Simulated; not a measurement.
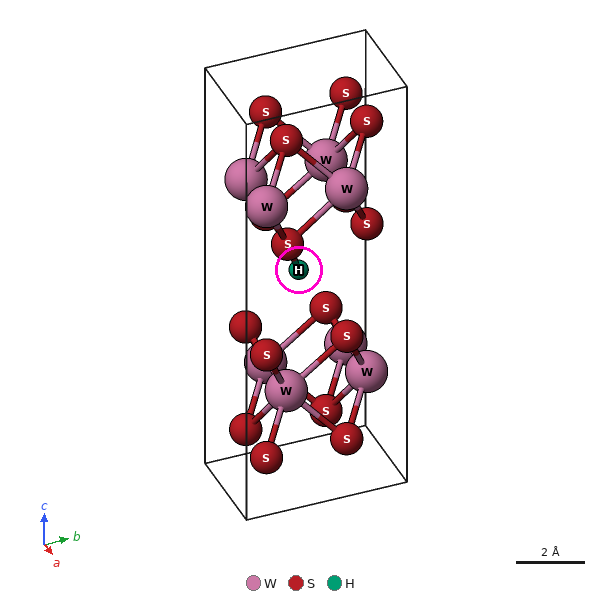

Structure drawing (ball-and-stick), viewed slightly off an axis. The lines enclose the supercell; boundary atoms appear with their images. The host is WS₂, in a cell of 24 sites, and the cell is neutral. A ring marks the defect's site.

### Identify the point defect.

An interstitial hydrogen atom. It is bonded to one S at about 1.5 Å. Some metal-metal contacts may not be counted.

Theory: DFT PBE+D3(BJ), scalar-relativistic, plane waves, PAW. Numerical settings: a 420 eV plane-wave basis, 3×3×2 k-mesh, Gaussian smearing of 0.01 eV, collinear spins.

### Does a spin moment come with the defect?

Yes, a net moment of 0.1 μB per cell in this solution, though bands are partly filled on the k-mesh, so it needn't be a moment of the defect.

The atoms were relaxed in the host's cell with DFT PBE+D3(BJ), scalar-relativistic, plane waves, PAW.

Cost: the PBE+D3(BJ) relaxation behind this (25 atoms in its input) took 18 min of wall time on 4 threads of Arm Neoverse V2, with a peak memory of 1.8 GiB. The machine was shared, so the time is rough. The program was a development build.
